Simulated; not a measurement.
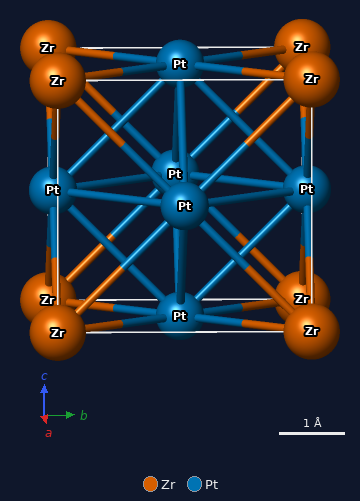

Normal modes of solid ZrPt$_{3}$ at 0.98 times its rest volume, space group Pm-3m (No. 221), at the zone centre. The picture is a ball-and-stick view of the cell of the calculation, seen from a free direction.

Method: DFT PBEsol, scalar-relativistic, plane waves, PAW. (plane-wave cutoff 420 eV; k-point mesh 10 × 10 × 10; occupations fermi dirac; smearing width 0.15 eV; no spin polarisation)

The frequencies depend somewhat on the k-mesh and the smearing.

Question: Which optical modes does it have, at what frequencies, and is it stable there?

Answer: The calculation's cell holds 4 atoms, so there are 9 optical modes, in 3 levels. The optical modes span T₂u + 2T₁u. No level is unstable.

```tsv
level	symmetry	frequency (cm⁻¹)	activity
1	T₂u	123	silent
2	T₁u	148	infrared-active
3	T₁u	188	infrared-active
```

The crystal is a metal, so free carriers screen the infrared response.

The modes drawn as arrows (one member of each degenerate set):

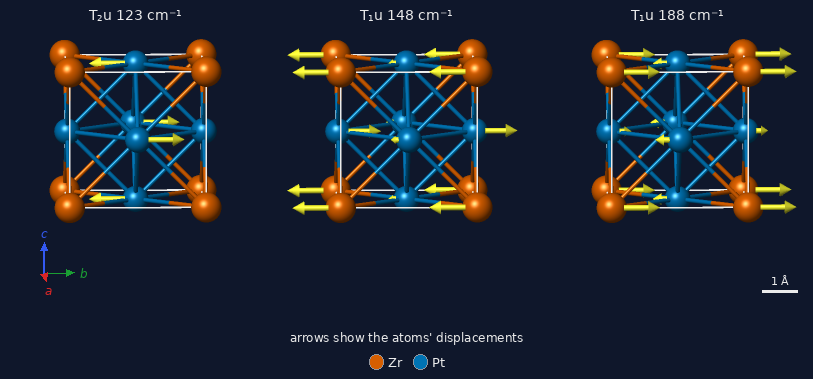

The PBEsol phonon run behind this took 3.5 min (wall time) on one thread of Arm Neoverse V2, with a peak memory of 1.8 GiB. The command was `dft run input.yaml --threads 1 --pin off --max-ram 3072MiB --backend cpu --events-out ev --progress --plain --runs-dir out`. The host was shared, and the program was a development build.
